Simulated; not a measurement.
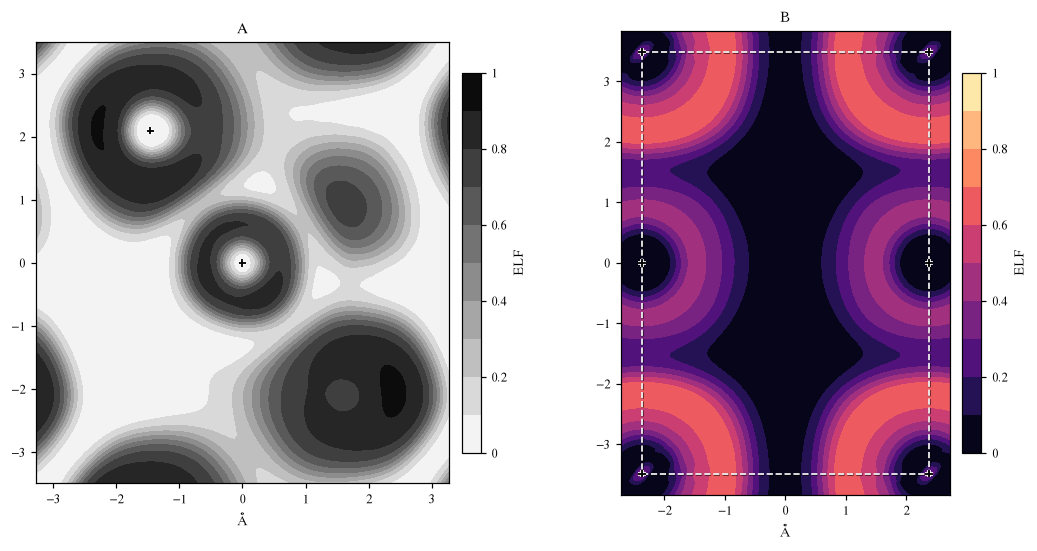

The ELF of 2 systems, each on a plane through atoms (crosses mark nuclei in the plane).

All numbers below come from DFT PBE, scalar-relativistic, plane waves, PAW.

System 1: ZrS2, the (110) plane of the conventional cell. Space group P1; changed on purpose from its base cell (atom 2 (S) moved by (-0.600, +0.300) A along x and z); not relaxed (largest force 1.6 eV/Å).

System 2: TePb, the (100) plane of the conventional cell. Space group I4/mmm; changed on purpose from its base cell (strain +0.040 along x and y, +0.080 along z, atoms carried along); computed pressure about −3 GPa in this cell.

```xyz
4
Lattice="3.3561 -3.3561 0.0000 3.3561 3.3561 0.0000 0.0000 0.0000 6.9703" Properties=species:S:1:pos:R:3 pbc="T T T"
Te    3.3561    0.0000    0.0000
Te    0.0000    0.0000    3.4852
Pb    0.0000    0.0000    0.0000
Pb    3.3561    0.0000    3.4852
```

Match each panel to its system.

Answer. Panel A is system 1, ZrS2: the plane holds Zr and S. Zr–S (2.55 Å): the ELF peaks at about 0.85 in the valence shell of S, 0.8 Å from its nucleus, and is about 0.40 at the midpoint. Panel B is system 2, TePb: the plane holds Te and Pb. Te–Pb (3.49 Å): the ELF peaks at about 0.70 in the valence shell of Te, 1.3 Å from its nucleus, and drops to about 0.25 between the two atoms.

Cost: of two timed runs behind this (PBE single point; inputs of 2 to 3 atoms), the shorter took 8.2 s of wall time and the longer 65 s, on one thread of Arm Neoverse V1. Launch command: `dft run input.yaml --threads 1 --pin off --max-ram 2560MiB --backend cpu --events-out ev --progress --plain --runs-dir out`. The hosts were shared with other jobs. The program was a development build.
